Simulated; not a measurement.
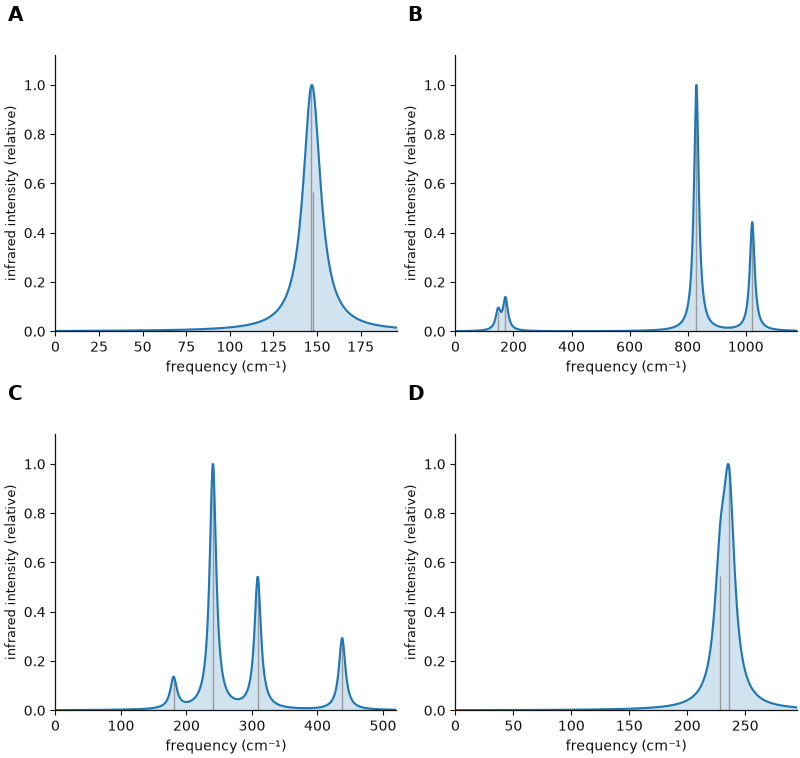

Each panel shows the infrared spectrum of the zone-centre phonons for one of these solids: CaHCl, P4/nmm (No. 129), 16.0 Å³/atom; CdS, P6_3mc (No. 186), 24.7 Å³/atom; CuI, P6_3mc (No. 186), 26.2 Å³/atom; Li₃As, P6_3/mmc (No. 194), 15.7 Å³/atom.

How it was computed, with an electronic-structure code: perturbation theory at the zone centre of a relaxed insulator, optical modes (intensities summed over a level), dielectric tensors and Born charges, a negative frequency is imaginary, spin-unpolarised plane waves. Level: PBEsol.

Which panel belongs to which solid?

A is CuI (strongest line at 146.6, highest clear line at 147.8 cm⁻¹); B is CaHCl (strongest line at 830.0, highest clear line at 1022.5 cm⁻¹); C is Li₃As (strongest line at 240.3, highest clear line at 437.6 cm⁻¹); D is CdS (strongest line at 236.0, highest clear line at 236.0 cm⁻¹).

For CdS, limits of the calculation: response not fully shown to be converged on the k mesh.

For CuI, limits of the calculation: response not fully shown to be converged on the k mesh.

For Li₃As, limits of the calculation: response not fully shown to be converged on the k mesh.

Cost: 4 timed runs behind this (PBEsol phonon) took 57 s to 3.1 min of wall time each, on 2 threads of AMD EPYC 7R13 (Zen 3). Launch command of the longest: `dft run input.yaml --threads 2 --pin off --max-ram 29491MiB --backend cpu --events-out ev --progress --plain --runs-dir out`. The hosts were shared, so the times are rough. The program was a development build.
